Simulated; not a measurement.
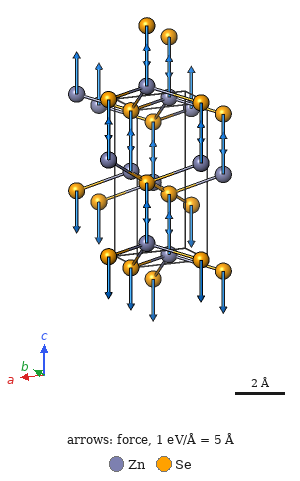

Starting geometry of a crystal of ZnSe (set up in P6_3mc) with the computed forces as blue arrows. Style: ball-and-stick. Shown: the cell of the calculation, repeated 1 × 2 × 1 with one cell outlined, from a free direction.

Level of theory: DFT PBE, scalar-relativistic, plane waves, PAW. (plane-wave cutoff 420 eV; k-point mesh 9 × 9 × 4; occupations gaussian; smearing width 0.02 eV; no spin polarisation; cell and atoms relaxed; force threshold 0.005 eV/Å; at most 80 steps)

Q: What follows when this structure is relaxed?

A: It isn't relaxed: the largest force vector, on Se atoms, is 0.36 eV/Å. The atoms end up moving mostly along the starting forces (cosine between the two patterns 1.00). After 3 accepted moves (4 points after the start) the energy has fallen by 72.5 meV per cell of the calculation. Largest force component: 0.36 eV/Å at the start, 0.0007 eV/Å at the end. The pressure goes from 3.43 to −0.01 GPa. At 1 point the geometry stayed and the basis and grid were re-selected for the new cell (energy shift of 1.6 meV per cell of the calculation at most each time). The largest moves relative to the cell, 0.035 Å, are those of Zn and Se atoms. By element the largest moves are Zn 0.035 Å, Se 0.035 Å. The volume changes by +5.3 %, with a = b 3.980 → 4.048 Å (+1.7 %), c 6.530 → 6.646 Å (+1.8 %). Some distances before and after: Se–Zn 2.417 → 2.482 Å, Se–Zn 2.514 → 2.488 Å. The space group stays P6_3mc (No. 186).

Cost: the PBE cell relaxation behind this (4 atoms in its input) took 54 s of wall time on one thread of Intel Xeon Platinum 8259CL (Skylake/Cascade Lake). Command: `dft run input.yaml --threads 1 --pin off --max-ram 2560MiB --backend cpu --events-out ev --progress --plain --runs-dir out`. The host was shared, and the program was a development build.
